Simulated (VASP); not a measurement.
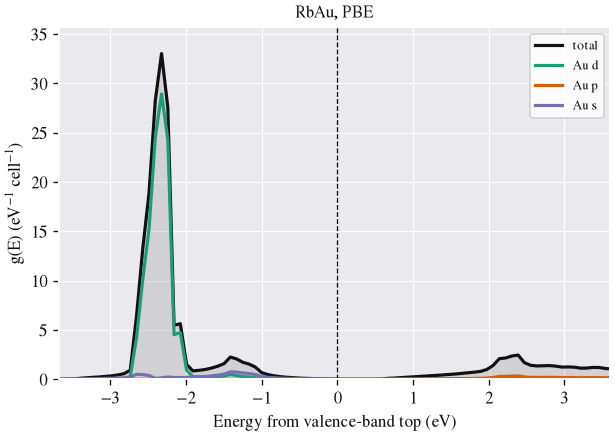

Density of states. Energies are counted from the top of the valence band. The partial curves are projected inside the PAW spheres; the rest of the total lies in parts that aren't drawn and between the spheres.

System: CsCl-type RbAu, space group Pm-3m, 2 atoms in the cell.

Space group Pm-3m (No. 221). a = 4.195 Å, b = 4.195 Å, c = 4.195 Å, α = 90.00°, β = 90.00°, γ = 90.00°
| atom | site | symmetry | x | y | z |
| --- | --- | --- | --- | --- | --- |
| Rb | 1b | m-3m | 0.5000 | 0.5000 | 0.5000 |
| Au | 1a | m-3m | 0.0000 | 0.0000 | 0.0000 |

VASP 6.6.1; PBE, VASP PAW PBE potentials, release 64 (Rb_sv, Au), no spin polarisation, no spin-orbit coupling, 10×10×10 k mesh in the self-consistent step, 520 eV cutoff, Gaussian smearing of 0.01 eV.

Question: Metal or insulator, going by the density of states?

Answer: There is a gap; over the k points computed it is 0.61 eV.

Question: Which states form the top of the valence band?

Answer: By projected weight, the top eV of the valence band is Au s (84 %).

The density of states was taken on a 15×15×15 mesh with the tetrahedron method. Spin-orbit coupling is left out, which matters for Au. LDA, GGA and most meta-GGA functionals understate gaps. The cell was derived from a database entry in an earlier step, so it needn't be the measured one.

Cost: the VASP run behind this (2 atoms in its input) took 43 s (wall time) on one MPI rank of Intel Xeon 6975P-C (Granite Rapids). Command: `mpirun -np 1 vasp_std > vasp.out`. The host was shared with other jobs, which can slow a run.
